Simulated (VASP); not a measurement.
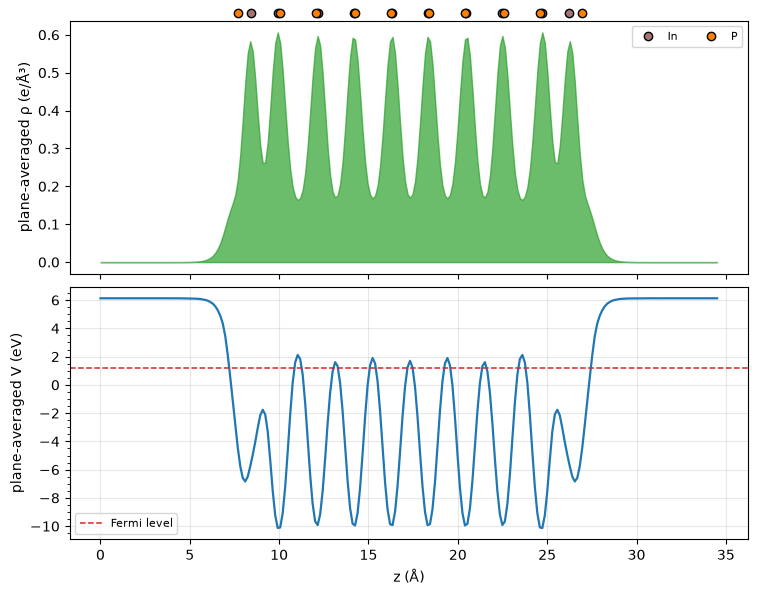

Figure. InP (slab). Plane average of the electrostatic potential (local pseudopotential plus Hartree) felt by an electron and of the valence charge density (pseudo) across the slab. Circles mark the heights of the atoms.

Level of theory: Kohn-Sham DFT of a periodic cell, PBEsol, VASP PAW PBE potentials, recommended (VASP 6.6.1).

Q: How far above the Fermi level of the calculation is the vacuum level?

A: 4.9 eV. The slab has a gap, so where the Fermi level lies in it, or at its edge, is a convention, and this isn't a work function in the metallic sense.

Q: What are the slab's thickness and the vacuum gap?

A: The outermost nuclei are 19.2 Å apart, in 12 atomic planes; the rest of the cell's height, 15.4 Å, is vacuum.

Cost: the VASP run behind this took 7.3 min of wall time on 8 MPI ranks of Intel Xeon 6975P-C (Granite Rapids). Command: `mpirun -np 8 vasp_std > vasp.out`. The host was shared with other jobs, which can slow a run.
